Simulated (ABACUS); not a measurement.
# Electronic-structure run, with input and output: MoS2 (part 1 of 3)

- system: MoS2 (P-3m1, 3 atoms in the cell)
- method: Kohn-Sham DFT of a periodic cell, PBE, spin-orbit coupling, PseudoDojo NC FR 0.4 PBE standard, no spin polarisation (ABACUS 3.10.1)

The structure derives from a Materials Project entry.

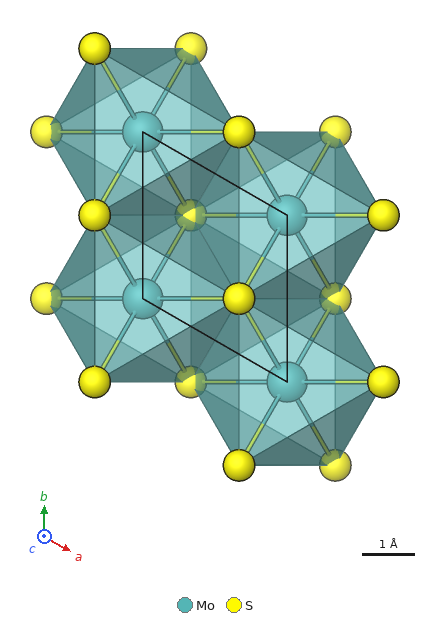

**Figure 1.** The input geometry (polyhedral view of the cell of the calculation, along the c axis; polyhedra are completed across the faces of the cell).

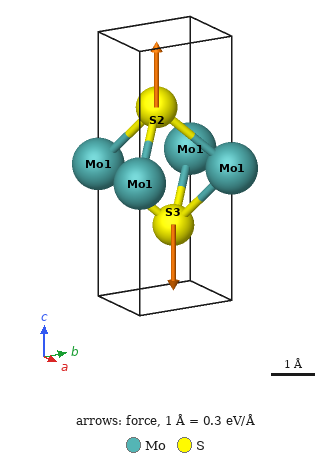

**Figure 2.** Forces on the atoms as orange arrows (ball-and-stick view of the cell of the calculation, seen slightly off an axis; atoms are numbered from 1 in the order of the input). The largest act on S2, S3 (0.47 eV/Å). The geometry is not a stationary point of this energy.

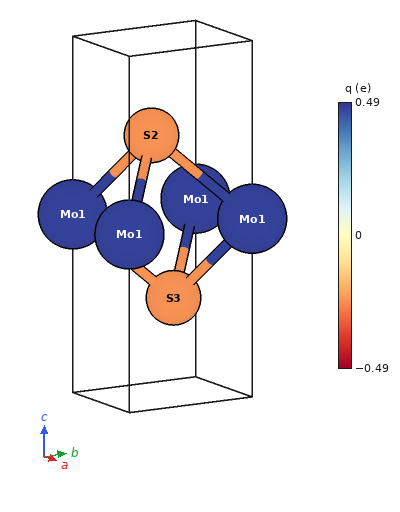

**Figure 3.** Mulliken charges, as the colour of each atom (ball-and-stick view of the cell of the calculation, seen slightly off an axis; atoms are numbered from 1 in the order of the input). By element: Mo +0.47 and S −0.23 e.

The input that produced these results follows, with the program's output.

### The input
```python
"""ABACUS run from a structure file: ASE reads it, the script writes STRU, KPT and INPUT."""
import re
import subprocess
from ase.io import read
from ase.units import Bohr

atoms = read("MoS2.xyz")
atoms = atoms[(-atoms.numbers).argsort(kind="stable")]  # ABACUS lists atoms element by element
pseudo = {'Mo': 'Mo.upf', 'S': 'S.upf'}
orbital = {'Mo': 'Mo_confined-atom_7au_3s2p2d1f.orb', 'S': 'S_confined-atom_7au_2s2p1d.orb'}
magmoms = None
kmesh = [6, 6, 3]
params = {
    'suffix': 'MoS2',
    'calculation': 'scf',
    'basis_type': 'lcao',
    'pseudo_dir': './',
    'orbital_dir': './',
    'symmetry': 0,
    'dft_functional': 'pbe',
    'ecutwfc': 100,
    'pseudo_rcut': 10,
    'nspin': 4,
    'nbands': 46,
    'ks_solver': 'scalapack_gvx',
    'smearing_method': 'fd',
    'smearing_sigma': 0.00367493,
    'scf_thr': 1e-07,
    'scf_nmax': 100,
    'mixing_type': 'broyden',
    'mixing_beta': 0.4,
    'cal_force': 1,
    'cal_stress': 1,
    'noncolin': 0,
    'lspinorb': 1,
    'out_mul': 1,
    'out_chg': 1,
    'out_pot': 2,
    'out_elf': 0,
}

symbols = atoms.get_chemical_symbols()
elements = list(dict.fromkeys(symbols))
lines = ["ATOMIC_SPECIES"] + [f"{e} {atoms.get_masses()[symbols.index(e)]:.4f} {pseudo[e]}" for e in elements]
if orbital:
    lines += ["", "NUMERICAL_ORBITAL"] + [orbital[e] for e in elements]
lines += ["", "LATTICE_CONSTANT", f"{1 / Bohr:.10f}", "", "LATTICE_VECTORS"]
lines += [" ".join(f"{x:.10f}" for x in v) for v in atoms.cell]
lines += ["", "ATOMIC_POSITIONS", "Direct"]
for e in elements:
    lines += ["", e, "0.0", str(symbols.count(e))]
    for i, p in enumerate(atoms.get_scaled_positions(wrap=False)):
        if symbols[i] == e:
            mag = "" if magmoms is None else " mag " + " ".join(str(x) for x in (magmoms[i] if isinstance(magmoms[i], list) else [magmoms[i]]))
            lines.append(" ".join(f"{x:.10f}" for x in p) + " 1 1 1" + mag)
open("STRU", "w").write("\n".join(lines) + "\n")
open("KPT", "w").write("K_POINTS\n0\nGamma\n%d %d %d 0 0 0\n" % tuple(kmesh))
open("INPUT", "w").write("INPUT_PARAMETERS\n" + "".join(f"{k:<20s}{v}\n" for k, v in params.items()))

done = subprocess.run(['mpirun', '-np', '4', 'abacus'])
if done.returncode:
    raise SystemExit(done.returncode)
log = open("OUT.MoS2/running_scf.log").read()
print("final energy (eV):", re.findall(r"FINAL_ETOT_IS (\S+)", log))
```

### File MoS2.xyz
```
3
Lattice="3.2274645616 0.0000000000 0.0000000000 -1.6137322808 2.7950663001 0.0000000000 0.0000000000 0.0000000000 6.3124734200" Properties=species:S:1:pos:R:3 pbc="T T T"
Mo     0.0000000000      0.0000000000      3.1562367100
S      1.6137322810      0.9316887666      4.7007769989
S     -0.0000000002      1.8633775335      1.6116964211
```

### File INPUT
```
INPUT_PARAMETERS
suffix              MoS2
calculation         scf
basis_type          lcao
pseudo_dir          ./
orbital_dir         ./
symmetry            0
dft_functional      pbe
ecutwfc             100
pseudo_rcut         10
nspin               4
nbands              46
ks_solver           scalapack_gvx
smearing_method     fd
smearing_sigma      0.00367493
scf_thr             1e-07
scf_nmax            100
mixing_type         broyden
mixing_beta         0.4
cal_force           1
cal_stress          1
noncolin            0
lspinorb            1
out_mul             1
out_chg             1
out_pot             2
out_elf             0
```

### File STRU
```
ATOMIC_SPECIES
Mo 95.9500 Mo.upf
S 32.0600 S.upf

NUMERICAL_ORBITAL
Mo_confined-atom_7au_3s2p2d1f.orb
S_confined-atom_7au_2s2p1d.orb

LATTICE_CONSTANT
1.8897261258

LATTICE_VECTORS
3.2274645616 0.0000000000 0.0000000000
-1.6137322808 2.7950663001 0.0000000000
0.0000000000 0.0000000000 6.3124734200

ATOMIC_POSITIONS
Direct

Mo
0.0
1
0.0000000000 0.0000000000 0.5000000000 1 1 1

S
0.0
2
0.6666666667 0.3333333333 0.7446806800 1 1 1
0.3333333333 0.6666666667 0.2553193200 1 1 1
```

### File KPT
```
K_POINTS
0
Gamma
6 6 3 0 0 0
```

Launch command:
```bash
OMP_NUM_THREADS=1 python run_abacus.py > log
```

### Output
```
ABACUS v3.10.1

               Atomic-orbital Based Ab-initio Computation at UStc

 ------------------------------------------------------------------------------------

 READING GENERAL INFORMATION
                           global_out_dir = OUT.MoS2/
                           global_in_card = INPUT
                               pseudo_dir = ./
                              orbital_dir = ./
                                    DSIZE = 4
                                    GSIZE = 1

 READING UNITCELL INFORMATION
                                    ntype = 2
                  lattice constant (Bohr) = 1.88973
              lattice constant (Angstrom) = 1

 READING ATOM TYPE 1
                               atom label = Mo
                      L=0, number of zeta = 3
                      L=1, number of zeta = 2
                      L=2, number of zeta = 2
                      L=3, number of zeta = 1
             number of atom for this type = 1
               magnetization of element 1 = [ 0, 0, 0 ]

 READING ATOM TYPE 2
                               atom label = S
                      L=0, number of zeta = 2
                      L=1, number of zeta = 2
                      L=2, number of zeta = 1
             number of atom for this type = 2
               magnetization of element 2 = [ 0, 0, 0 ]

                        TOTAL ATOM NUMBER = 3
DIRECT COORDINATES
    atom                   x                   y                   z     mag                  vx                  vy                  vz
taud_Mo1            0.0000000000        0.0000000000        0.5000000000  0.0000        0.0000000000        0.0000000000        0.0000000000
taud_S1            0.6666666667        0.3333333333        0.7446806800  0.0000        0.0000000000        0.0000000000        0.0000000000
taud_S2            0.3333333333        0.6666666667        0.2553193200  0.0000        0.0000000000        0.0000000000        0.0000000000

                          Volume (Bohr^3) = 384.282
                             Volume (A^3) = 56.9446

 Lattice vectors: (Cartesian coordinate: in unit of a_0)
             +3.22746                  +0                  +0
             -1.61373            +2.79507                  +0
                   +0                  +0            +6.31247
 Reciprocal vectors: (Cartesian coordinate: in unit of 2 pi/a_0)
            +0.309841           +0.178887                  -0
                   -0           +0.357773                  -0
                   +0                  -0           +0.158417
 The esolver type has been set to : ksdft_lcao

                PAO radial cut off (Bohr) = 10

 Read in pseudopotential file is Mo.upf
                     pseudopotential type = NC
          exchange-correlation functional = PBE
                 nonlocal core correction = 1
                        valence electrons = 14
                                     lmax = 2
                           number of zeta = 6
                     number of projectors = 10
                           L of projector = 0
                           L of projector = 0
                           L of projector = 1
                           L of projector = 1
                           L of projector = 1
                           L of projector = 1
                           L of projector = 2
                           L of projector = 2
                           L of projector = 2
                           L of projector = 2
                PAO radial cut off (Bohr) = 10

 Read in pseudopotential file is S.upf
                     pseudopotential type = NC
          exchange-correlation functional = PBE
                 nonlocal core correction = 1
                        valence electrons = 6
                                     lmax = 2
                           number of zeta = 3
                     number of projectors = 10
                           L of projector = 0
                           L of projector = 0
                           L of projector = 1
                           L of projector = 1
                           L of projector = 1
                           L of projector = 1
                           L of projector = 2
                           L of projector = 2
                           L of projector = 2
                           L of projector = 2
     initial pseudo atomic orbital number = 36

 SETUP THE ELECTRONS NUMBER
            electron number of element Mo = 14
      total electron number of element Mo = 14
             electron number of element S = 6
       total electron number of element S = 12
            AUTOSET number of electrons:  = 26
                           occupied bands = 26
                                   NLOCAL = 104
                                   NBANDS = 46
                                   NBANDS = 46
                                   NLOCAL = 104

%%%%%%%%%%%%%%%%%%%%%%%%%%%%%%%%%%%%%%%%%%%%%%%%%%%%%%%%%%%%%%%%%%%%%%%%%%%%%%%%%%%%%%%%%%%%%%%%%%%%%%%%%%
 Warning: the number of valence electrons in pseudopotential > 6 for Mo: [Kr] 4d5 5s1
 Pseudopotentials with additional electrons can yield (more) accurate outcomes, but may be less efficient.
 If you're confident that your chosen pseudopotential is appropriate, you can safely ignore this warning.
%%%%%%%%%%%%%%%%%%%%%%%%%%%%%%%%%%%%%%%%%%%%%%%%%%%%%%%%%%%%%%%%%%%%%%%%%%%%%%%%%%%%%%%%%%%%%%%%%%%%%%%%%%

 SETUP THE PLANE WAVE BASIS
 energy cutoff for charge/potential (unit:Ry) = 400
            fft grid for charge/potential = [ 40, 40, 75 ]
                        fft grid division = [ 5, 5, 5 ]
        big fft grid for charge/potential = [ 8, 8, 15 ]
                                     nbxx = 256
                                     nrxx = 32000

 SETUP PLANE WAVES FOR CHARGE/POTENTIAL
                    number of plane waves = 52029
                         number of sticks = 1027

 PARALLEL PW FOR CHARGE/POTENTIAL
     PROC   COLUMNS(POT)             PW
        1            257          13009
        2            256          13002
        3            257          13009
        4            257          13009
 --------------- sum -------------------
        4           1027          52029
                            number of |g| = 2233
                                  max |g| = 36.1742
                                  min |g| = 0.128002

----------- Double Check Mixing Parameters Begin ------------
mixing_type: broyden
mixing_beta: 0.4
mixing_gg0: 1
mixing_gg0_min: 0.1
mixing_beta_mag: 1.6
mixing_gg0_mag: 0
mixing_ndim: 8
----------- Double Check Mixing Parameters End ------------

 SETUP K-POINTS
                                    nspin = 4
                   Input type of k points = Monkhorst-Pack(Gamma)
                                   nkstot = 108
K-POINTS DIRECT COORDINATES
 KPOINTS    DIRECT_X    DIRECT_Y    DIRECT_Z  WEIGHT
       1  0.00000000  0.00000000  0.00000000  0.0093
       2  0.16666667  0.00000000  0.00000000  0.0093
       3  0.33333333  0.00000000  0.00000000  0.0093
       4  0.50000000  0.00000000  0.00000000  0.0093
       5  0.66666667  0.00000000  0.00000000  0.0093
       6  0.83333333  0.00000000  0.00000000  0.0093
       7  0.00000000  0.16666667  0.00000000  0.0093
       8  0.16666667  0.16666667  0.00000000  0.0093
       9  0.33333333  0.16666667  0.00000000  0.0093
      10  0.50000000  0.16666667  0.00000000  0.0093
      11  0.66666667  0.16666667  0.00000000  0.0093
      12  0.83333333  0.16666667  0.00000000  0.0093
      13  0.00000000  0.33333333  0.00000000  0.0093
      14  0.16666667  0.33333333  0.00000000  0.0093
      15  0.33333333  0.33333333  0.00000000  0.0093
      16  0.50000000  0.33333333  0.00000000  0.0093
      17  0.66666667  0.33333333  0.00000000  0.0093
      18  0.83333333  0.33333333  0.00000000  0.0093
      19  0.00000000  0.50000000  0.00000000  0.0093
      20  0.16666667  0.50000000  0.00000000  0.0093
      21  0.33333333  0.50000000  0.00000000  0.0093
      22  0.50000000  0.50000000  0.00000000  0.0093
      23  0.66666667  0.50000000  0.00000000  0.0093
      24  0.83333333  0.50000000  0.00000000  0.0093
      25  0.00000000  0.66666667  0.00000000  0.0093
      26  0.16666667  0.66666667  0.00000000  0.0093
      27  0.33333333  0.66666667  0.00000000  0.0093
      28  0.50000000  0.66666667  0.00000000  0.0093
      29  0.66666667  0.66666667  0.00000000  0.0093
      30  0.83333333  0.66666667  0.00000000  0.0093
[... 78 further k points ...]

           k-point number in this process = 108
       minimum distributed K point number = 108

[... K-POINTS CARTESIAN COORDINATES: 108 rows ...]

[... K-POINTS DIRECT COORDINATES: 108 rows ...]

 SETUP PLANE WAVES FOR WAVE FUNCTIONS
     energy cutoff for wavefunc (unit:Ry) = 100
              fft grid for wave functions = [ 40, 40, 75 ]
                    number of plane waves = 10521
                         number of sticks = 361

 PARALLEL PW FOR WAVE FUNCTIONS
     PROC   COLUMNS(POT)             PW
        1             91           2631
        2             90           2632
        3             91           2629
        4             89           2629
 --------------- sum -------------------
        4            361          10521

 SET NONLOCAL PSEUDOPOTENTIAL PROJECTORS
 SET NONLOCAL PSEUDOPOTENTIAL PROJECTORS
 max number of nonlocal projetors among all species is 10

 -------------------------------------------
 SELF-CONSISTENT
```
